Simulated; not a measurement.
A series of calculations on CsO₂

Part 1: Relaxation

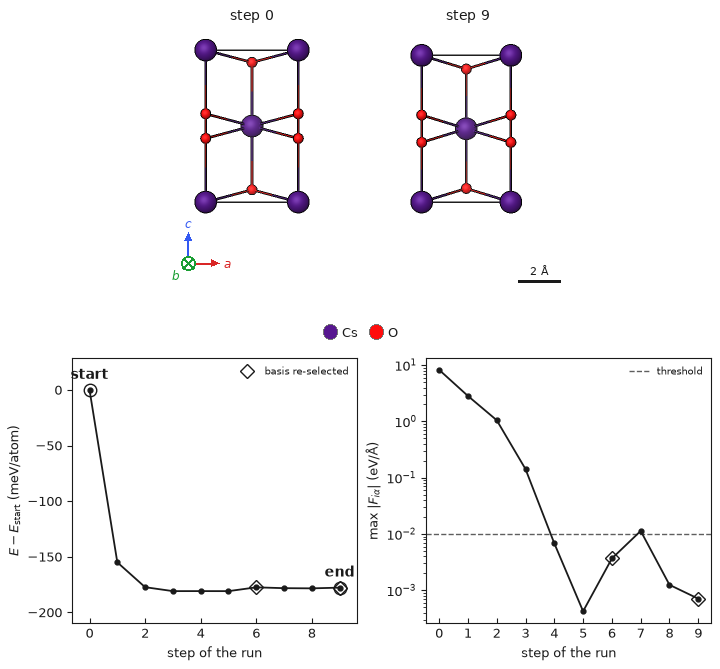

First and last geometry of a relaxation of a crystal of CsO2 (built on the CsO2-type type), with the history of the run. A ball-and-stick model of the conventional cell (2 times the calculation's cell), seen along the b axis. Lengths and directions refer to the drawn axes.

The calculation used an electronic-structure code, DFT PBEsol, scalar-relativistic, plane waves, PAW. Settings: plane-wave cutoff 420 eV; k-point mesh 10 × 10 × 10; occupations gaussian; smearing width 0.05 eV; no spin polarisation; cell and atoms relaxed; force threshold 0.01 eV/Å; at most 60 steps.

**What do the curves and the structures tell?**

It converged. After 7 accepted moves (9 points after the start) the energy has fallen by 178 meV per atom. The largest force component goes from 8.2 to 0.00071 eV/Å. The pressure goes from 4.87 to −0.03 GPa. The SCF was repeated twice at an unchanged geometry on a basis and grid sized afresh for the cell, which shifted the energy by 3.4 meV per atom at most. The largest moves relative to the cell, 0.086 Å, are those of O atoms. Cs stays in place. The drawn cell changes as follows: a = b 4.492 → 4.327 Å (−3.7 %), c 7.374 → 7.119 Å (−3.5 %); the volume changes by −10.4 %. Some distances before and after: Cs–O 3.089 → 2.897 Å, O–O 1.196 → 1.326 Å, Cs–O 3.232 → 3.131 Å. Bond angles that change, for instance: Cs–O–Cs 158.7° → 155.5°. The space group stays I4/mmm (No. 139). The run took of the order of 2.3 core-minutes on a shared host.

Limits of the set-up: an odd number of electrons was run without spin polarisation, which fails if the electron would localise.

Part 2: A change

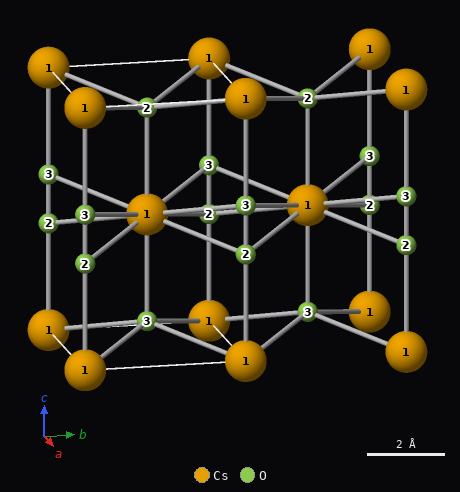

This is a crystal of CsO2 (built on the CsO2-type type). A ball-and-stick model of the conventional cell (2 times the calculation's cell), repeated 1 × 2 × 1 with one cell outlined, seen slightly off an axis. Lengths and directions refer to the drawn axes.

Computed with DFT PBEsol, scalar-relativistic, plane waves, PAW. (plane-wave cutoff 420 eV; k-point mesh 10 × 10 × 10; occupations gaussian; smearing width 0.05 eV; no spin polarisation)

The variant: The volume is changed by +4.0 %. The cell's shape and the atoms are relaxed at that volume.

What does the calculation give for the changed structure?

Answer. Energy change: +2.5 meV per atom. Pressure: 0.0 GPa before, −0.8 GPa after. The volume changes by +4.0 %, with a = b 4.327 → 4.388 Å (+1.4 %), c 7.119 → 7.198 Å (+1.1 %). The largest moves relative to the cell, 0.007 Å, are those of O2 and O3. O2 goes along +c. Cs stays in place. Among the bonded contacts that change: Cs–O 3.131 → 3.173 Å, Cs–O 2.897 → 2.935 Å. The space group stays I4/mmm (No. 139).

Drawn alike, the variant:

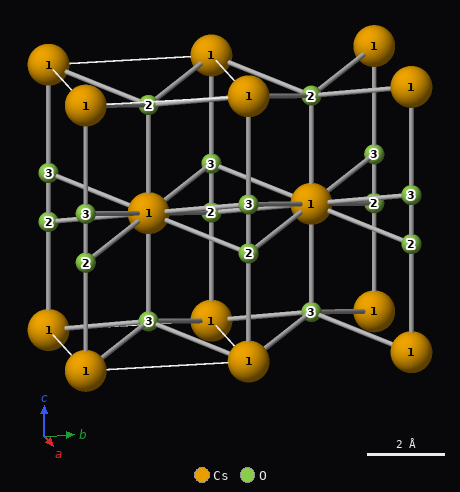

Limits of the set-up: an odd number of electrons was run without spin polarisation, which fails if the electron would localise.

Part 3: Distortion

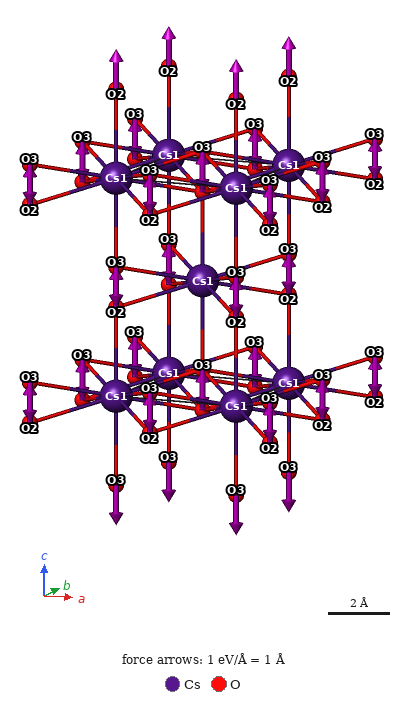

A changed version of a crystal of CsO₂ (built on the CsO2-type type), with the computed forces as purple arrows. Besides, the cell is strained by +3.0 % along c and none across it (volume +3.0 %). Style: ball-and-stick. Shown: the conventional cell (2 times the calculation's cell), slightly off an axis. Lengths and directions refer to the drawn axes.

Method: DFT PBEsol, scalar-relativistic, plane waves, PAW. Set-up: plane-wave cutoff 420 eV; k-point mesh 10 × 10 × 10; occupations gaussian; smearing width 0.05 eV; no spin polarisation.

**How do the forces relate to the distortion?**

The atoms keep their fractional coordinates. No relaxation follows. The energy rises by 12.8 meV per atom. Pressure: 0.0 GPa before, −2.0 GPa after. The principal stresses (compression positive) are −5.7 GPa along c and −0.2 GPa across it. The largest forces, 1.4 eV/Å, act on O2 and O3; on O2 it points along +c. Among the bonded contacts that change: Cs–O 2.897 → 2.983 Å, O–O 1.326 → 1.366 Å, Cs–O 3.131 → 3.135 Å. The space group stays I4/mmm (No. 139).

Limits of the set-up: an odd number of electrons was run without spin polarisation, which fails if the electron would localise.
